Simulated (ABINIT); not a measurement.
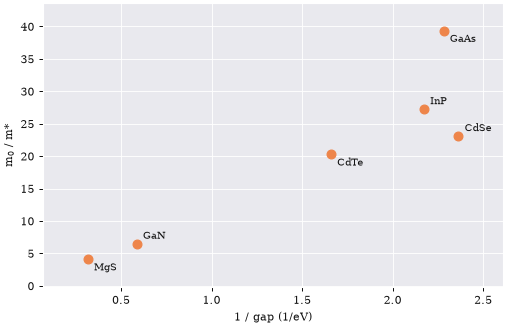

Inverse electron mass at the conduction-band bottom at Γ (harmonic mean of the principal masses, from density-functional perturbation theory in ABINIT) against the inverse direct gap on the same cell, functional and potentials, for zincblende compounds. No spin polarisation, no spin-orbit coupling; potentials: PseudoDojo NC SR LDA v0.4.1 standard and PseudoDojo NC SR PBEsol v0.4.1 standard.

How does the electron mass follow the gap?

Answer. The two-band k·p rule m0/m* = 1 + Ep/Eg turns each pair into an energy Ep: CdSe 9.3, GaAs 16.8, InP 12.1, CdTe 11.6, GaN 9.4 and MgS 9.9 eV, with a median of 10.8 eV. Ep varies from compound to compound, so the gap fixes the mass only roughly.

```
compound  functional  a (Å)  gap at Γ (eV)   m*/m0
    CdSe      PBEsol  6.141          0.423   0.043
    GaAs      PBEsol  5.654          0.438  0.0254
     InP         LDA  5.869          0.460   0.037
    CdTe         LDA  6.414          0.603   0.049
     GaN      PBEsol  4.507          1.705   0.154
     MgS         LDA  5.666          3.166   0.243
```

This Ep is only what the two-band rule gives at this level of theory; tabulated Kane energies are larger. An understated gap makes such a mass too light. Spin-orbit coupling is left out, which matters for Te, In, Se and As. The usual form of CdSe is wurtzite, though both occur. InP: the cell was built from a pattern and not relaxed, so its bond lengths can be off. CdTe: the cell was built by a generator and isn't the measured one. The usual form of GaN is wurtzite. The usual form of MgS is rocksalt.

Time and hardware: 12 timed runs behind this (inputs of 2 atoms) needed 18 s to 6.7 min of wall time each (median 37 s), on 1 to 4 threads or MPI ranks of various Arm Neoverse and Intel Xeon processors. For example: LDA single point (3 runs), 19 s to 1.9 min each on one thread; PBEsol single point (3 runs), 18 to 44 s each on 1 to 4 threads or MPI ranks. Launch command of the longest: `abinit run.abi > log 2>&1`. This isn't a like-for-like benchmark. The hosts were shared with other jobs, which can slow a run.
